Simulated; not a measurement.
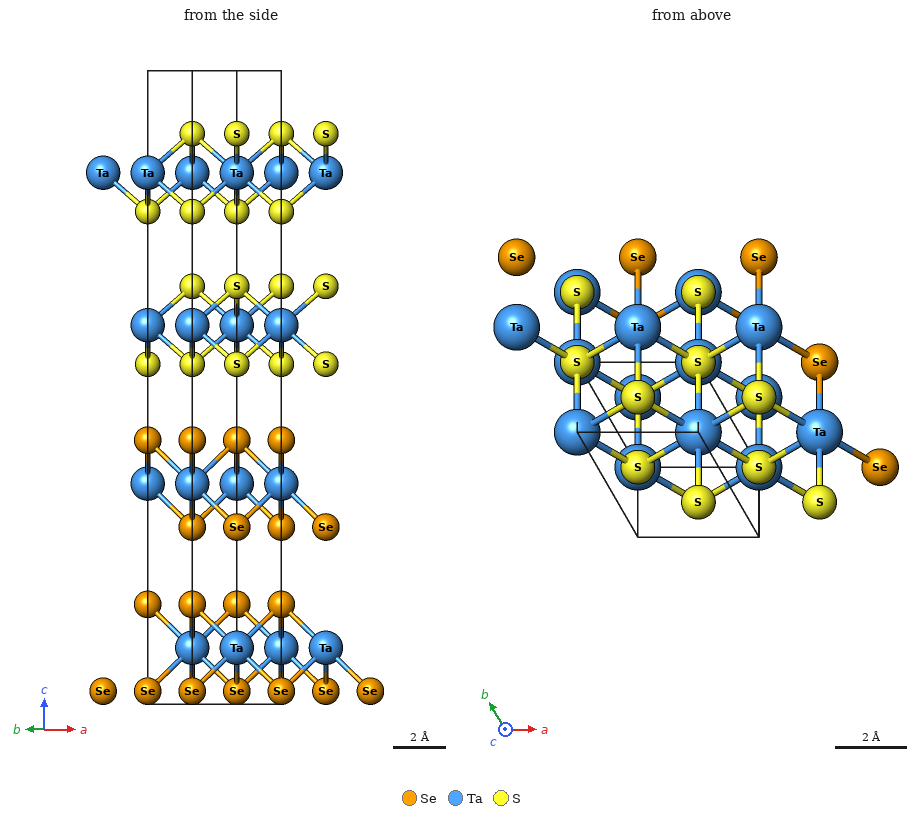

A ball-and-stick picture of a periodic stack of two materials, seen from the side and from above; the box is the simulation cell in a reduced setting, and 2×2 cells are drawn in the plane (a layer on the cell's face shows at both ends).

### What does the stack consist of?

TaSe2 (0 0 1) (R-3m, 6 atoms) and TaS2 (0 0 1) (R-3m, 6 atoms).

### Give the in-plane cell and the period of the stack.

The in-plane vectors are 3.43 and 3.43 Å long, those of TaSe2, to which TaS2 is strained; the stack repeats after 24.4 Å.

The atoms and the stacking vector were relaxed with DFT PBE+D3(BJ), scalar-relativistic, plane waves, PAW, the in-plane cell held. The two parents, named as they started, are listed structures, not always the stable forms, and thin layers can change their stacking on relaxation.

The PBE+D3(BJ) cell relaxation behind this (12 atoms in its input) took 6.3 min on one thread (processor not recorded). The program was a development build.
